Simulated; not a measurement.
## MgTe (charge +26): single-point calculation

System: MgTe (2 atoms in the cell, total charge +26).
Method: DFT PBE, scalar-relativistic, plane waves, PAW.

The structure derives from a Materials Project entry. It belongs to a series of runs on one base structure; here: input drawn at random.

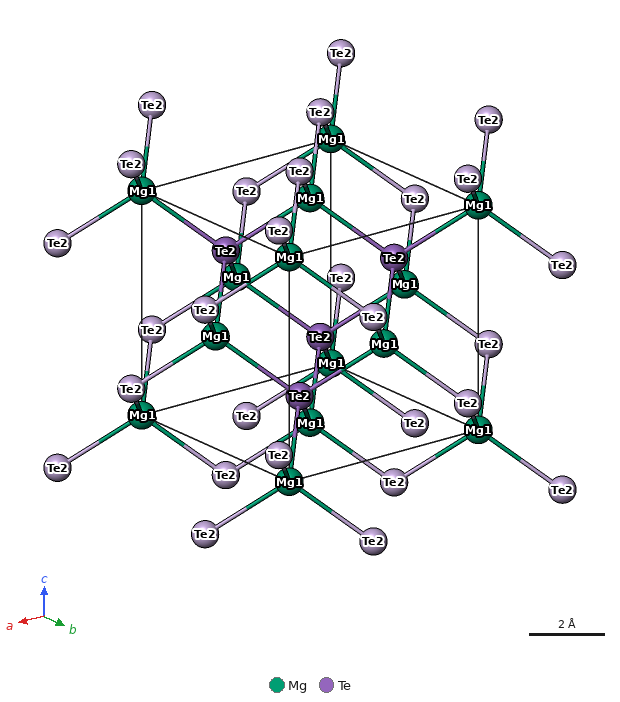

Figure 1. The structure (ball-and-stick view of the cell 4 times as large as that of the calculation, set on its symmetry axes, seen at an oblique angle; neighbours outside the cell are drawn fainter; atoms are numbered from 1 in the order of the input). Near neighbours in the crystal (not all of them lie inside the picture): Mg has 4 Te at 2.80 Å; Te has 4 Mg at 2.80 Å.

Outcome:

| quantity | value |
| --- | --- |
| outcome | refused by the program |
| space group (tolerance 0.01 Å) | F-43m (216) |
| hardware | 1 CPU thread, shared host |

What went wrong:

The program refused the input: “inconsistent input (total_charge): 26 leaves 0.000 electrons of the 26 valence electrons — a charged cell must keep at least one electron”

The input:
```yaml
crystal:
  lattice:
    - [0.0, 3.2319988239, 3.2319988239]
    - [3.2319988239, 0.0, 3.2319988239]
    - [3.2319988239, 3.2319988239, 0.0]
  atoms:
    - { symbol: Mg, position: [0.0, 0.0, 0.0] }
    - { symbol: Te, position: [0.75, 0.75, 0.75] }
total_charge: 26
basis:
  ecutwfc: 420
kpoints:
  mp_grid: { grid: [4, 4, 4] }
hamiltonian:
  xc: pbe
scf:
  occupations: { method: fermi_dirac, width: 0.02 }
  max_iter: 65
output:
  forces: true
  stress: true
  eigenvalues: true
```

Launched with:
```bash
dft run input.yaml --threads 1 --pin off --max-ram 1331MiB --backend cpu --events-out ev --progress --plain --runs-dir out
```

Log:
```
Error: inconsistent input (total_charge): 26 leaves 0.000 electrons of the 26 valence electrons — a charged cell must keep at least one electron
```

Cost: the PBE single point behind this (2 atoms in its input) lasted 0.14 s of wall time on one thread (processor not recorded). The program was a development build.
